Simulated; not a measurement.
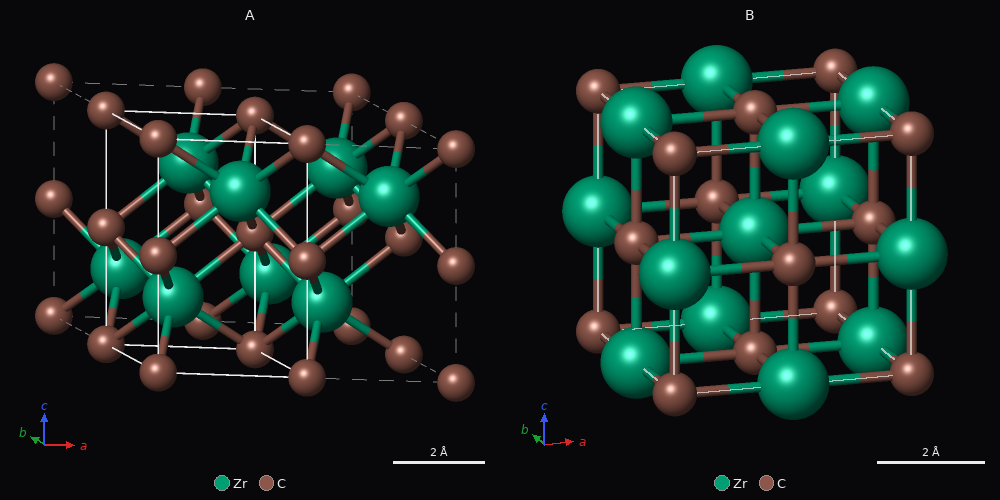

Two structures of ZrC, each relaxed (cell and atoms) at zero pressure; conventional cells in solid outline, small ones repeated, each panel with its own scale. Alike in all runs: unnamed code; functional PBEsol; potentials built-in PAW; cutoff 420 eV; occupations fermi-dirac, width 0.05 eV; no spin polarisation; no spin-orbit coupling.

**Give the type and space group of each panel.**

A: anti-NiAs type, P6₃/mmc; B: rock salt (NaCl type), Fm-3m.

**Rank them by energy, lowest first.**

B, then A (+162 meV/atom), static energies at zero smearing.

**Collect the results in a table.**

| panel | space group | E − E(lowest) (meV/atom) | volume (Å³/atom) |
| --- | --- | --- | --- |
| B | Fm-3m | 0 | 12.7 |
| A | P6₃/mmc | 162 | 12.7 |

The starts are database entries or structure types tried for this composition, and the most stable form need not be among them.

Caveat: the plane-wave basis is chosen anew once the cell has moved, so the energies of steps on either side of that aren't comparable.

Of two timed runs behind this (PBEsol cell relaxation; inputs of 2 to 4 atoms), the shorter needed 2.6 s of wall time and the longer 42 s, on 2 threads of Arm Neoverse V2 or Intel Xeon at 2.5 GHz (Skylake/Cascade Lake). The hosts were shared, so the times are rough. The program was a development build.
